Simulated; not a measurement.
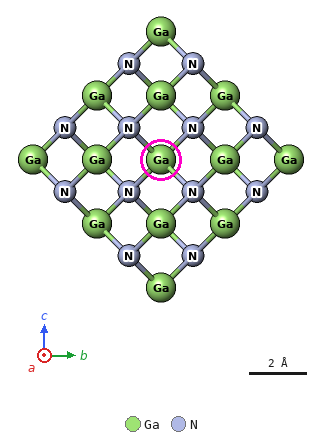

Perfect GaN. Style: ball-and-stick. Shown: the atoms within 4.6 Å of one point, in a slice 5.0 Å thick across the line of sight, along the a axis.

These are results of an electronic-structure code, DFT PBE, scalar-relativistic, plane waves, PAW, not measurements. Settings: plane-wave cutoff 420 eV; k-point mesh 2 × 2 × 2; occupations gaussian; smearing width 0.01 eV; mesh shifted by (0.5, 0.5, 0.5); collinear spin. The cell is small and the k-mesh coarse, so the numbers are rough. The axes drawn are those of the host's conventional cell.

A gallium atom is replaced by vanadium at the ringed place, in charge state 0. The supercell has 32 sites, and the atoms are relaxed at the host's cell.

**How do the neighbours respond?**

In the host the Ga atom has 4 N at 1.97 Å; the V atom ends with 4 N at 1.97 Å. The cell's net moment is 2.00 μB. At a tolerance of 0.02 Å the relaxed supercell has space group I-43m.

The relaxed defect, seen from the same direction:

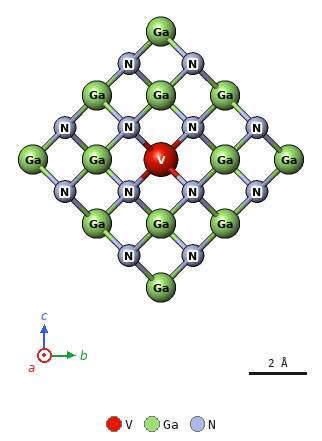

Wall time of the runs with 32 atoms in the input, where recorded: PBE single point, 6 s; PBE relaxation, 38 s. They ran on 4 threads of Arm Neoverse V2. This isn't a like-for-like benchmark. The machines were shared, so the times are rough. The program was a development build.
